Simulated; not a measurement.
Run report: ZrO2, geometry relaxation (part 2 of 2)

Continued. System: ZrO2 (Fm-3m, 3 atoms in the cell). Method: DFT PBE, scalar-relativistic, plane waves, PAW, no spin polarisation; cutoff 420 eV, 8×8×8 k-mesh, Gaussian smearing of 0.02 eV. The structure derives from an entry of the Crystallography Open Database.

Geometry of the input (Å; fractional positions):
```
0.0000  2.5350  2.5350
2.5350  0.0000  2.5350
2.5350  2.5350  0.0000
Zr 0.0000  0.0000  0.0000
O  0.2500  0.2500  0.2500
O  0.7500  0.7500  0.7500
```

## What the program printed, continued
```
relax step   5: F+E_penalty+E_count = -5323.81998117 eV  Δ(F+E_penalty+E_count) = +9.399e-5 eV  max|allowed force component| = 9.252e-18 eV/Å  Δτ_max = 0.0000 Å  P = +0.004 GPa  Ω = 33.472 Å³  energy of the carried Pulay correction = -1.089e-4 eV  (4 SCF iters, dr2 threshold 8.58e-8 eV, accepted)
iter 1 solved again at ethr=4.58e-8 eV; its pass at ethr=3.10e-3 eV (dr2=1.10e-5 eV) is discarded
SCF iter   1: F=—  HF=-5323.820258 eV  |F-HF|=—  |Δ(HF+E_count)|=         —  Δρ=2.41e-5  dr2=3.46e-8  ethr=4.58e-8  ⟨swp⟩=3.4  Hψ=3592  notcnv=0
preconditioner: auto → none  [insulator: Δε(μ)=3.317 eV  Ē_g=17.142 eV  σ=0.020 eV  W_gap=1.00  n_scr=14 (ndim 8)  ℏωp=30.1 eV  f_vac=0.025  D(μ)=0.00/eV (n_scr^D=0)  ε∞_Penn≈4.1]
SCF iter   2: F=—  HF=-5323.820367 eV  |F-HF|=—  |Δ(HF+E_count)|=   1.10e-4  Δρ=1.26e-5  dr2=1.15e-8  ethr=1.44e-10  ⟨swp⟩=2.4  Hψ=823  notcnv=0
SCF iter   3: F=—  HF=-5323.820367 eV  |F-HF|=—  |Δ(HF+E_count)|=   1.53e-8  Δρ=8.91e-6  dr2=2.39e-8  ethr=4.80e-11  ⟨swp⟩=2.3  Hψ=752  notcnv=0
SCF iter   4: F=—  HF=-5323.820367 eV  |F-HF|=—  |Δ(HF+E_count)|=   4.68e-9  Δρ=1.61e-6  dr2=5.34e-10  ethr=4.80e-11  ⟨swp⟩=2.0  Hψ=657  notcnv=0
SCF iter   5: F=-5323.820367 eV  HF=-5323.820367 eV  |F-HF|=3.64e-12  |Δ(HF+E_count)|=  1.11e-10  Δρ=1.76e-7  dr2=6.67e-12  ethr=1.00e-12  ⟨swp⟩=4.4  Hψ=2292  notcnv=0
SCF 6 converged in 5 iterations: F = -5323.820367 eV  dr2 = 6.67e-12
relax step   6: F+E_penalty+E_count = -5323.82036716 eV  Δ(F+E_penalty+E_count) = -3.860e-4 eV  max|allowed force component| = 2.313e-18 eV/Å  Δτ_max = 0.0000 Å  P = +0.008 GPa  Ω = 33.472 Å³  stress off target by 8.00e-3 GPa  SCF on the basis re-selected at this cell (its energy is not comparable with the rows above)  (5 SCF iters)
```

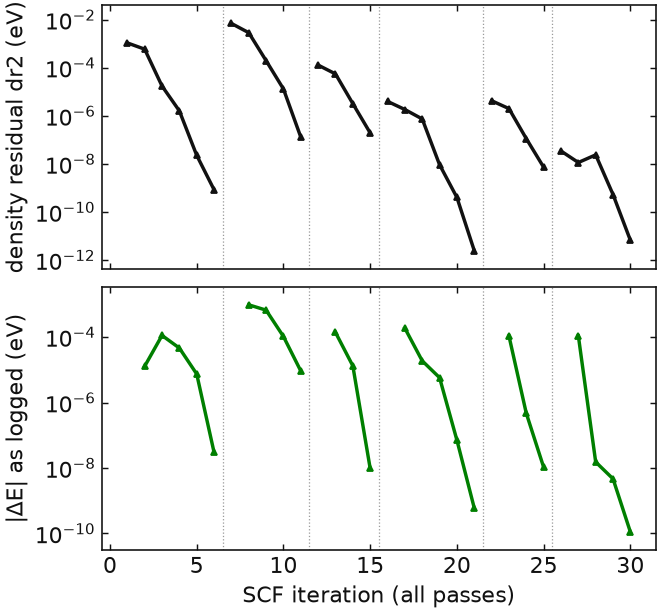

Figure 1. Convergence of the self-consistent field: density residual dr2 and size of the energy change against the SCF iteration. The dotted lines part the SCF passes of the relaxation: geometry steps, rejected trials and re-solves on a re-selected basis. The 6 passes take 4 to 6 iterations each, 30 in all.

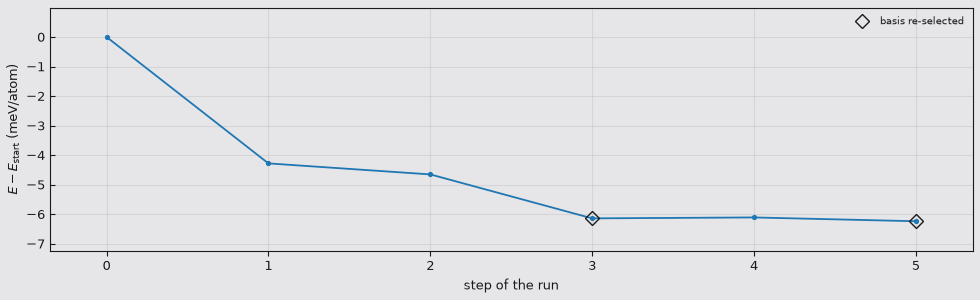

Figure 2. Progress of the relaxation, step by step (the first geometry is step 0 here and step 1 in the log).

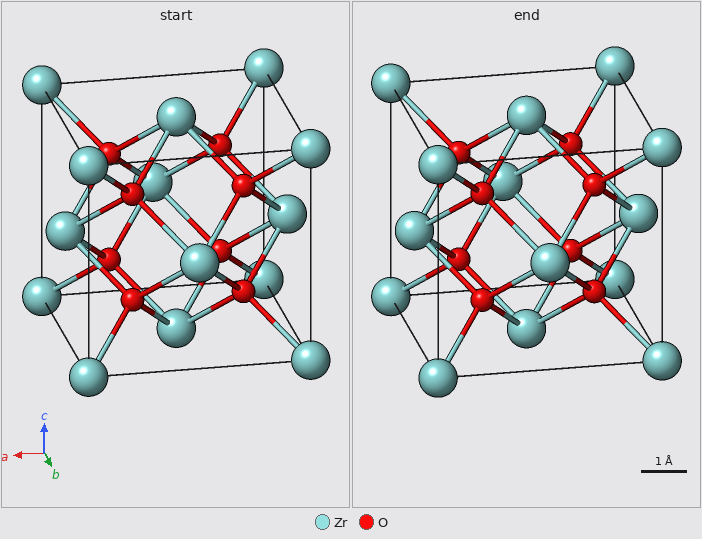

Figure 3. Before (left) and after (right) the relaxation, at one scale (ball-and-stick view of the cell 4 times as large as that of the calculation, set on its symmetry axes, seen at an oblique angle). No atom moves by more than 0.005 Å relative to the cell. The drawn cell changes as follows: a = b = c 5.070 → 5.116 Å (+0.9 %); the volume changes by +2.7 %. Distances before and after: Zr1–O2 2.195 → 2.215 Å. The space group stays Fm-3m (No. 225). After 3 geometry steps the energy has fallen by 6.1 meV per atom. All forces vanish by symmetry, so only the cell relaxes. Pressure: 6.76 GPa at the start and 0.01 GPa at the end. The energy change given includes the shifts at the re-selections in mid-walk, which come without any move. A last SCF at the same geometry on a re-selected plane-wave basis shifts the energy by −0.1 meV per atom. (Atoms are counted from 1 in the order of the input.)

```
basis re-selected at this cell: Δ(F+E_penalty+E_count) = -3.860e-4 eV, ΔP = +0.004 GPa vs the last step (what re-selecting the basis moved, of the pressure what is left beyond the Pulay correction that the steps carried, after the strain that the cell walked since its last selection, with what the two solves' SCF thresholds leave and, on support functions, any second-order correction that the steps lacked; it is no measure of the basis error at this ecutwfc). This SCF's stress stands 8.00e-3 GPa from its target on what of the cell is left free (relax.cell.stress_tol is 5.00e-2 GPa) and its largest allowed force component is 2.31e-18 eV/Å (relax.f_tol is 5.00e-3 eV/Å): within both
SCF converged after 5 iterations
Free energy (F): -5323.820367 eV
Harris-Foulkes:  -5323.820367 eV  (|F-HF|=3.64e-12)
Internal energy: -5323.820367 eV  (E = F + TS)
E sigma→0 (E₀):  -5323.820367 eV
Fermi energy:    13.565738 eV
--- Per-component energies (eV) ---
  E_band       = -66.645166
  E_kinetic    = 686.592527
  E_local      = -1151.658406  (includes V_loc(G=0)·N_el)
  E_nonlocal   = 171.103174
  E_hartree    = 379.847595
  E_xc         = -311.769472
  E_vxc        = -382.580231  (∫ρ·V_xc dr)
  E_paw        = -3268.712563  (= ΣΔE_a)
  E_vpaw       = -149.802385  (= ΣTr[D̂ρ^β])
  E_aug_tail   = 0.004986  (compensation charges beyond the density's cutoff)
  E_ewald      = -1829.228208
  E_smearing   = -0.000000  (= −TS)
  E_closure    = 0.000000  (closes the sum)
  Σ components = -5323.820367   (vs F -5323.820367, Δ=0.00e0)
--- Forces (eV/Å), atoms counted from 1 ---
  atom   1  Zr    -0.00000000     0.00000000     0.00000000
  atom   2  O     -0.00000000    -0.00000000    -0.00000000
  atom   3  O     -0.00000000     0.00000000    -0.00000000
  max |Σ_I F_I| component: 6.94e-18 eV/Å
--- Stress (GPa, compression-positive) ---
        0.008001      -0.000000      -0.000000
       -0.000000       0.008001      -0.000000
       -0.000000       0.000000       0.008001
  P = ⅓ Tr σ = 0.0080 GPa (0.080 kbar)
--- Band table (eV; the first three rows and the last of 29) ---
  k-point 0: bands = ["-36.2466", "-14.0636", "-14.0636", "-14.0636", "-6.2182", "-3.7134", "6.7633", "6.7633", "6.7633", "11.3795", "11.3795", "11.3795", "15.2243", "15.2243", "18.3744", "21.0883"]
  k-point 1: bands = ["-36.2403", "-14.1670", "-14.0733", "-14.0733", "-6.0104", "-3.8638", "6.9107", "6.9107", "7.1698", "11.0133", "11.1070", "11.1070", "15.4999", "15.4999", "18.8439", "20.5890"]
  k-point 2: bands = ["-36.2251", "-14.4012", "-14.0966", "-14.0966", "-5.5584", "-4.1388", "7.2736", "7.2736", "8.1328", "10.2838", "10.6254", "10.6254", "15.8963", "15.8963", "18.6222", "20.4560"]
  k-point 28: bands = ["-36.1890", "-14.5003", "-14.5003", "-14.2306", "-4.5210", "-4.5210", "7.2304", "7.3098", "9.5561", "9.5561", "10.5485", "11.7099", "16.2836", "16.4119", "18.0642", "18.0642"]
--- Relaxed structure (4 steps of the walk, 4 accepted, 2 SCFs on fresh bases) ---
  F+E_penalty+E_count = -5323.82036716 eV   max|allowed force component| = 2.313e-18 eV/Å   (the final SCF, on the basis selected at the relaxed cell)
  cell:  # Å, volume = 33.4719 Å³
    - [-3.1846075205597454e-36, 2.5578981936984224, 2.5578981936984224]
    - [2.5578981936984224, 3.98075940069968e-34, 2.5578981936984224]
    - [2.5578981936984224, 2.5578981936984224, -1.8470723619246508e-34]
  atoms:
    - { symbol: Zr, position: [3.644542563993234e-34, -3.0502159176813667e-34, -3.178693354157828e-34] }
    - { symbol: O, position: [0.25, 0.25, 0.25] }
    - { symbol: O, position: [0.7499999999999999, 0.7499999999999999, 0.7499999999999999] }
```

## Trajectory as extended XYZ (Å, eV, eV/Å), 6 frames, from step=1 to step=6
```
3
Lattice="0.0000 2.5350 2.5350 2.5350 0.0000 2.5350 2.5350 2.5350 0.0000" Properties=species:S:1:pos:R:3:forces:R:3 step=1 energy=-5323.80165 pressure_GPa=6.76
Zr    0.0000    0.0000    0.0000    0.0000   0.0000   0.0000
O     1.2675    1.2675    1.2675    0.0000   0.0000   0.0000
O     3.8025    3.8025    3.8025    0.0000   0.0000   0.0000
3
Lattice="0.0000 2.5609 2.5609 2.5609 0.0000 2.5609 2.5609 2.5609 0.0000" Properties=species:S:1:pos:R:3:forces:R:3 step=2 energy=-5323.81449 pressure_GPa=-1.08
Zr    0.0000    0.0000    0.0000    0.0000   0.0000   0.0000
O     1.2804    1.2804    1.2804    0.0000   0.0000   0.0000
O     3.8413    3.8413    3.8413    0.0000   0.0000   0.0000
3
Lattice="0.0000 2.5573 2.5573 2.5573 0.0000 2.5573 2.5573 2.5573 0.0000" Properties=species:S:1:pos:R:3:forces:R:3 step=3 energy=-5323.81561 pressure_GPa=-0.04
Zr    0.0000    0.0000    0.0000    0.0000   0.0000   0.0000
O     1.2786    1.2786    1.2786    0.0000   0.0000   0.0000
O     3.8359    3.8359    3.8359    0.0000   0.0000   0.0000
3
Lattice="0.0000 2.5573 2.5573 2.5573 0.0000 2.5573 2.5573 2.5573 0.0000" Properties=species:S:1:pos:R:3:forces:R:3 step=4 energy=-5323.82007 pressure_GPa=0.19
Zr    0.0000    0.0000    0.0000    0.0000   0.0000   0.0000
O     1.2786    1.2786    1.2786    0.0000   0.0000   0.0000
O     3.8359    3.8359    3.8359    0.0000   0.0000   0.0000
3
Lattice="0.0000 2.5579 2.5579 2.5579 0.0000 2.5579 2.5579 2.5579 0.0000" Properties=species:S:1:pos:R:3:forces:R:3 step=5 energy=-5323.81998 pressure_GPa=0.00
Zr    0.0000    0.0000    0.0000    0.0000   0.0000   0.0000
O     1.2789    1.2789    1.2789    0.0000   0.0000   0.0000
O     3.8368    3.8368    3.8368    0.0000   0.0000   0.0000
3
Lattice="0.0000 2.5579 2.5579 2.5579 0.0000 2.5579 2.5579 2.5579 0.0000" Properties=species:S:1:pos:R:3:forces:R:3 step=6 energy=-5323.82037 pressure_GPa=0.01
Zr    0.0000    0.0000    0.0000    0.0000   0.0000   0.0000
O     1.2789    1.2789    1.2789    0.0000   0.0000   0.0000
O     3.8368    3.8368    3.8368    0.0000   0.0000   0.0000
```

A run of the PBE cell relaxation behind this (3 atoms in its input) needed 6.3 s of wall time on one thread of Arm Neoverse V1. The command was `dft run input.yaml --threads 1 --pin off --max-ram 2560MiB --backend cpu --events-out ev --progress --plain --runs-dir out`. The host was shared, so the time is rough. The program was a development build.
